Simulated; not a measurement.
## Single-point calculation, with input and output: GdPd (part 1 of 2)

- system: GdPd (Cmcm, 4 atoms in the cell)
- method: DFT, PBE, PAW with the program's default frozen-core files, scalar-relativistic, spin-polarised

The structure derives from an entry of the Crystallography Open Database. It belongs to a series of runs on one base structure; here: free moments from the typed start, PAW files. Figures and captions count atoms from 1; the log counts them from 0 in places.

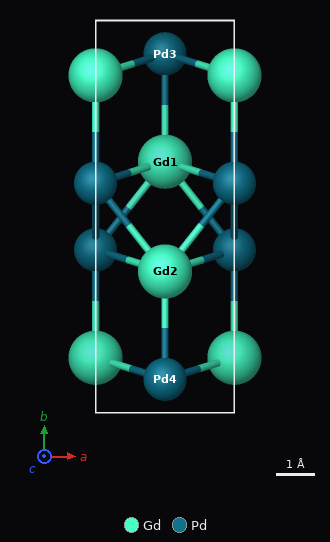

*The structure (ball-and-stick view of the cell 2 times as large as that of the calculation, set on its symmetry axes, along the c axis; atoms are numbered from 1 in the order of the input). An atom can appear more than once, as a periodic image.*

Near neighbours in the periodic cell (some may lie outside the picture): Gd has 7 Pd at 2.90 to 3.02 Å; Pd has 7 Gd at 2.90 to 3.02 Å and 2 Pd at 2.90 Å.

**The input**
```yaml
crystal:
  lattice:
    - [1.868, -5.275, 0.0]
    - [1.868, 5.275, 0.0]
    - [0.0, 0.0, 4.548]
  atoms:
    - { symbol: Gd, position: [0.86, 0.14, 0.25], spin: 7.0 }
    - { symbol: Gd, position: [0.14, 0.86, 0.75], spin: 7.0 }
    - { symbol: Pd, position: [0.585, 0.415, 0.25] }
    - { symbol: Pd, position: [0.415, 0.585, 0.75] }
magnetization:
  spin_polarized: true
kpoints:
  mp_grid: { grid: [8, 8, 7] }
scf:
  occupations: { method: fermi_dirac, width: 0.05 }
hamiltonian:
  xc: pbe
  pseudopotentials: { kind: paw }
output:
  forces: true
  stress: true
  eigenvalues: true
  populations: true
  dos: { projected: true, de: 0.1, e_range: [-8, 5] }
  write_density: true
  write_potential: true
  elf: true
  volumetric_format: npy
```

Launch command:
```bash
dft run input.yaml --threads 2 --pin off --max-ram 6144MiB --backend cpu --events-out ev --progress --plain --runs-dir out
```

**Log**
```
Gd: projections on atomic orbitals take those of the free atom [Kr 4d10] 4f7 5s2 5p6 5d1 6s2, of charge +0.00 (hamiltonian.pseudopotentials.projection_atoms); the dataset's partial waves leave at most 2.5e-4 of an orbital's norm unspanned inside its sphere
Engine: dft, aarch64-unknown-linux-gnu
Pseudopotentials: kind: paw
Pseudopotential: Gd, paw, valence charge 18, recommended cutoff 420 eV (normal), Gd.paw
Pseudopotential: Pd, paw, valence charge 18, recommended cutoff 420 eV (normal), Pd.paw
Functional definition: PBE
  parameter kappa = 0.804
  parameter beta = 0.06672455060314922
  exchange = pbe_x(kappa = kappa, mu = beta*pi^2/3)
  correlation = pbe_c(beta = beta)
Crystal: 4 atoms, lattice volume = 89.629 Å³
Basis set: ecut = 420 eV, 1745 PW (Γ), exchange–correlation on 80×80×64 points (8 copies of the dense FFT grid, shifted against one another)
Bands: 52, of which v1, the nominal top of the filled ones, is band 36 counted from 1 (35 counted from 0)
Symmetry: 8 space group operations
Space group: Cmcm (ITA 63), of the structure as read, at distance tolerance 4.5e-5 Å
Magnetic group: BNS 63.457 (UNI 555), of the structure as read, at distance tolerance 4.5e-5 Å
k-points: 84 of 448
Non-local potential: Gd, projectors of the file, l = 0: 3, l = 1: 2, l = 2: 2, l = 3: 3
Non-local potential: Pd, projectors of the file, l = 0: 2, l = 1: 2, l = 2: 2, l = 3: 1
PAW form: soft (Blöchl's): semilocal exchange-correlation on the pseudo side does not see the compensation charge
PAW one-centre angular grid: Gd, 590 points (default); XC on 64 Gauss nodes
PAW one-centre angular grid: Pd, 590 points (default); XC on 64 Gauss nodes
Initial density: superposition of atomic densities (chi_scale 0.1, normalization cell, long waves kept (reshape's long-wave potential 0.00 eV rms))
Starting moments: Σ|m| = 14 μB on 2 of 4 sites
Initial wavefunctions: pseudopotential atomic-orbital guess
Functional: x = pbe(κ = 0.804, μ = 0.2195149727645171), c = pbe(β = 0.06672455060314922)
SCF iter   1: F=—  HF=-32648.288604 eV  |F-HF|=—  |Δ(HF+E_count)|=         —  Δρ=2.50e-1 (↑2.50e-1 ↓2.33e-1)  dr2=4.09e2  dr2_m=9.35e-2  M=13.332 μB ∫|m|=14.415 μB  β_m=0.30  ethr=3.10e-3  ⟨swp⟩=6.0  Hψ=27923  notcnv=0  defer=11
Mixer restart at iter 1: flushing history
preconditioner: auto → Kerker (q_TF=auto, 2.631 Å⁻¹)  [metal: Δε(μ)=0.002 eV  Ē_g=9.482 eV  σ=0.050 eV  W_gap=0.01  n_scr=26 (ndim 8)  ℏωp=28.3 eV  f_vac=0.000  D(μ)=7.26/eV (n_scr^D=96)]
spin=Collinear: Kerker preconditioning applied to the charge; magnetization (m = ρ↑ − ρ↓) channel mixes plain (no charge-response kernel on spin).
SCF iter   2: F=—  HF=-32612.925361 eV  |F-HF|=—  |Δ(HF+E_count)|=    3.54e1  Δρ=3.17e-2 (↑3.17e-2 ↓3.17e-2)  dr2=1.84e0  dr2_m=8.45e-2  M=13.883 μB ∫|m|=13.900 μB  β_m=0.29  ethr=3.10e-3  ⟨swp⟩=4.1  Hψ=25972  notcnv=0  defer=274
SCF iter   3: F=—  HF=-32612.896317 eV  |F-HF|=—  |Δ(HF+E_count)|=   2.90e-2  Δρ=2.17e-2 (↑2.17e-2 ↓2.04e-2)  dr2=8.71e-1  dr2_m=7.89e-2  M=13.907 μB ∫|m|=13.923 μB  β_m=0.52  ethr=2.56e-3  ⟨swp⟩=2.6  Hψ=13575  notcnv=0  defer=353
SCF iter   4: F=—  HF=-32613.179788 eV  |F-HF|=—  |Δ(HF+E_count)|=   2.83e-1  Δρ=1.22e-2 (↑4.80e-3 ↓1.22e-2)  dr2=1.58e-1  dr2_m=3.50e-2  M=14.048 μB ∫|m|=14.055 μB  β_m=0.61  ethr=1.21e-3  ⟨swp⟩=2.4  Hψ=18204  notcnv=0  defer=355
SCF iter   5: F=—  HF=-32613.427199 eV  |F-HF|=—  |Δ(HF+E_count)|=   2.47e-1  Δρ=9.55e-3 (↑2.14e-3 ↓9.55e-3)  dr2=5.52e-2  dr2_m=2.48e-2  M=14.170 μB ∫|m|=14.178 μB  β_m=0.70  ethr=2.19e-4  ⟨swp⟩=2.6  Hψ=16210  notcnv=0  defer=355
SCF iter   6: F=—  HF=-32613.603180 eV  |F-HF|=—  |Δ(HF+E_count)|=   1.76e-1  Δρ=3.17e-3 (↑2.62e-3 ↓3.17e-3)  dr2=6.09e-2  dr2_m=1.14e-3  M=14.411 μB ∫|m|=14.441 μB  β_m=0.74  ethr=7.66e-5  ⟨swp⟩=3.1  Hψ=17451  notcnv=0  defer=346
SCF iter   7: F=—  HF=-32613.594378 eV  |F-HF|=—  |Δ(HF+E_count)|=   8.80e-3  Δρ=2.05e-3 (↑2.05e-3 ↓1.90e-3)  dr2=2.80e-2  dr2_m=5.52e-5  M=14.431 μB ∫|m|=14.468 μB  β_m=0.87  ethr=7.66e-5  ⟨swp⟩=2.7  Hψ=14166  notcnv=0  defer=345
SCF iter   8: F=—  HF=-32613.591893 eV  |F-HF|=—  |Δ(HF+E_count)|=   2.49e-3  Δρ=5.10e-4 (↑3.15e-4 ↓5.10e-4)  dr2=1.01e-3  dr2_m=4.41e-5  M=14.411 μB ∫|m|=14.446 μB  β_m=0.93  ethr=3.89e-5  ⟨swp⟩=2.0  Hψ=11519  notcnv=0  defer=344
SCF iter   9: F=—  HF=-32613.591814 eV  |F-HF|=—  |Δ(HF+E_count)|=   7.86e-5  Δρ=2.74e-4 (↑8.13e-5 ↓2.74e-4)  dr2=7.73e-5  dr2_m=1.96e-5  M=14.422 μB ∫|m|=14.460 μB  β_m=0.97  ethr=1.40e-6  ⟨swp⟩=2.0  Hψ=14835  notcnv=0  defer=342
SCF iter  10: F=—  HF=-32613.591878 eV  |F-HF|=—  |Δ(HF+E_count)|=   6.41e-5  Δρ=3.98e-5 (↑1.61e-5 ↓3.98e-5)  dr2=1.37e-6  dr2_m=4.21e-7  M=14.419 μB ∫|m|=14.456 μB  β_m=0.98  ethr=1.07e-7  ⟨swp⟩=2.1  Hψ=14740  notcnv=0  defer=330
SCF iter  11: F=—  HF=-32613.591881 eV  |F-HF|=—  |Δ(HF+E_count)|=   2.95e-6  Δρ=1.07e-5 (↑4.38e-6 ↓1.07e-5)  dr2=1.56e-7  dr2_m=2.59e-8  M=14.418 μB ∫|m|=14.455 μB  β_m=0.99  ethr=1.90e-9  ⟨swp⟩=2.0  Hψ=14447  notcnv=0  defer=330
SCF iter  12: F=—  HF=-32613.591881 eV  |F-HF|=—  |Δ(HF+E_count)|=   1.99e-7  Δρ=1.65e-6 (↑1.26e-6 ↓1.65e-6)  dr2=1.44e-8  dr2_m=1.35e-10  M=14.418 μB ∫|m|=14.455 μB  β_m=1.00  ethr=2.17e-10  ⟨swp⟩=2.0  Hψ=13916  notcnv=0  defer=330
SCF iter  13: F=-32613.591881 eV  HF=-32613.591881 eV  |F-HF|=2.08e-9  |Δ(HF+E_count)|=  1.78e-10  Δρ=1.07e-6 (↑4.91e-7 ↓1.07e-6)  dr2=2.09e-9  dr2_m=1.79e-10  M=14.418 μB ∫|m|=14.455 μB  ethr=2.00e-11  ⟨swp⟩=14.4  Hψ=57175  notcnv=0
SCF 1 converged in 13 iterations: F = -32613.591881 eV  dr2 = 2.09e-9
  greatest PAW one-centre occupation: 0.999 electrons in one spin orbital (limit 2), on the Gd atom at site 1 (counted from 0), in its partial waves of l = 0
```

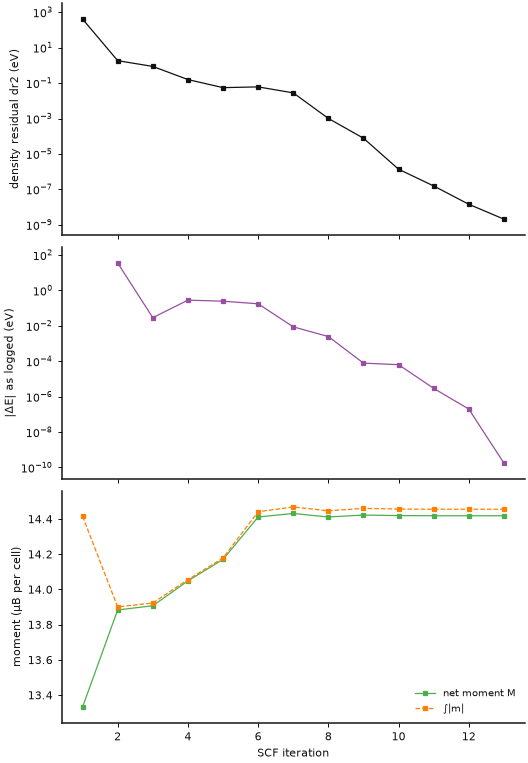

*Convergence of the self-consistent field: density residual dr2, size of the energy change and magnetic moment against the SCF iteration.*

The residual falls almost steadily, with no more than small rises. The net moment goes from 13.3 to 14.4 μB per cell.

```
SCF converged after 13 iterations
Magnetization: 14.4177 μB (43.2088 up, 28.7912 down)
Absolute magnetization: 14.4574 μB (∫|ρ↑−ρ↓|, with the PAW one-centre terms)
Spin contamination: 0.0317 ħ² per cell (⟨S²⟩ above its minimum at these occupations)
Per-site moments (μB) at R_I (Å): [(6.981370776016227, 1.196765625), (6.981370776016227, 1.196765625), (0.006069098014859842, 1.1946642555448632), (0.006069098014860308, 1.1946642555448632)]
Free energy (F): -32613.591881 eV
Harris-Foulkes:  -32613.591881 eV  (|F-HF|=2.08e-9)
Internal energy: -32613.565555 eV  (E = F + TS)
E sigma→0 (E₀):  -32613.578718 eV
Entropy (-TS):   -0.026326 eV (-6.581 meV/atom)
Fermi energy:    15.959808 eV
--- Per-component energies (eV) ---
  E_band       = -368.996339
  E_kinetic    = 1839.849826
  E_local      = -8257.559851  (includes V_loc(G=0)·N_el)
  E_nonlocal   = 1010.876137
  E_hartree    = 3420.476203
  E_xc         = -806.872942
  E_vxc        = -932.938660  (∫ρ·V_xc dr)
  E_paw        = -20400.597673  (= ΣΔE_a)
  E_vpaw       = -870.176374  (= ΣTr[D̂ρ^β])
  E_aug_tail   = 0.000394  (compensation charges beyond the density's cutoff)
  E_ewald      = -9419.737650
  E_smearing   = -0.026326  (= −TS)
  E_closure    = -0.000000  (closes the sum)
  Σ components = -32613.591881   (vs F -32613.591881, Δ=0.00e0)
--- Forces (eV/Å), atoms counted from 1 ---
  atom   1  Gd     0.00000000    -0.14120579     0.00000000
  atom   2  Gd     0.00000000     0.14120579     0.00000000
  atom   3  Pd     0.00000000    -0.03756754     0.00000000
  atom   4  Pd     0.00000000     0.03756754     0.00000000
  max |Σ_I F_I| component: 6.94e-18 eV/Å
--- Stress (GPa, compression-positive) ---
        3.189236       0.000000       0.000000
        0.000000       3.258006       0.000000
        0.000000       0.000000       2.845723
  P = ⅓ Tr σ = 3.0977 GPa (30.977 kbar)
--- Band table (eV; the first three rows and the last of 168) ---
  k-point 0 ↑: bands = ["-68.7947", "-68.7857", "-34.5707", "-34.5611", "-34.5294", "-34.4950", "-34.4880", "-34.4832", "-29.1421", "-29.1031", "-6.7619", "-6.6596", "-6.4741", "-6.4267", "-6.4171", "-6.4038", "9.8165", "11.0980", "11.2263", "11.2626", "11.2922", "11.3225", "11.3232", "11.3458", "11.3680", "11.3768", "11.3801", "11.4086", "11.4138", "11.4155", "11.4184", "11.5942", "11.6868", "11.9887", "12.2185", "12.3551", "12.9130", "12.9683", "13.2000", "13.3259", "13.7418", "14.1296", "16.7219", "16.8938", "17.1376", "17.7636", "18.2736", "18.4763", "18.5724", "19.7325", "20.5688", "20.7133"]
  k-point 1 ↑: bands = ["-68.7943", "-68.7861", "-34.5712", "-34.5642", "-34.5249", "-34.4944", "-34.4893", "-34.4838", "-29.1396", "-29.1045", "-6.7454", "-6.6584", "-6.4717", "-6.4420", "-6.4392", "-6.4084", "10.0331", "11.1228", "11.2178", "11.2676", "11.2842", "11.3192", "11.3326", "11.3520", "11.3644", "11.3767", "11.3823", "11.4038", "11.4099", "11.4105", "11.4160", "11.5288", "11.7720", "12.0731", "12.3940", "12.4346", "12.7484", "13.1286", "13.2369", "13.2985", "13.5511", "14.2600", "16.4260", "16.8516", "17.1213", "17.5760", "17.9279", "18.2300", "18.4565", "20.1971", "20.4125", "20.7153"]
```

Timing: the run behind this (4 atoms in its input) took 37 s on 2 threads of Arm Neoverse V2, with a peak memory of 0.81 GiB. The host was shared, and the program was a development build.
